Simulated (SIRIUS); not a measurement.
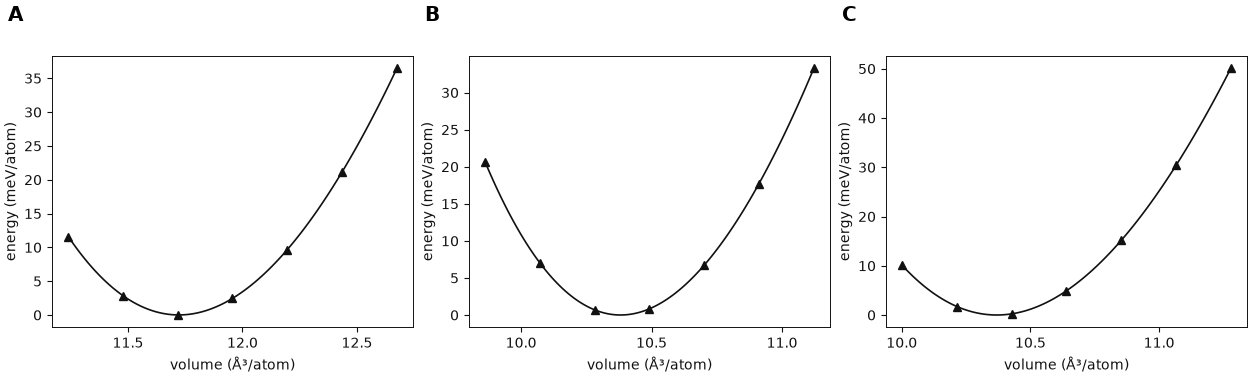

Each panel shows the energy against volume for one of these solids: AlNi, Pm-3m (No. 221); Co, P6_3/mmc (No. 194); Ni, Fm-3m (No. 225).

How it was computed, with SIRIUS 7.12.0: plane-wave DFT, collinear spins; energies at scaled volumes of the given cell, shape and fractions fixed, counted from the fit's minimum, third-order Birch-Murnaghan fit. Level: PBEsol, collinear spin.

### Match the panels to the solids.

A is AlNi (energy from 0.00 meV/atom to 36.45 meV/atom, V0 11.72 Å³/atom, B0 173 GPa); B is Ni (energy from 0.69 meV/atom to 33.25 meV/atom, V0 10.38 Å³/atom, B0 231 GPa); C is Co (energy from 0.24 meV/atom to 50.06 meV/atom, V0 10.37 Å³/atom, B0 233 GPa).

For Co, limits of the calculation: the atomic fractions, and in a volume scan the shape, are frozen while scaling, which makes layered, chain and framework solids too stiff.

Cost: 3 timed runs behind this (PBEsol equation of state) took 2.8 to 7.1 min of wall time each, on 4 threads of various Intel Xeon processors. The hosts were shared with other jobs.
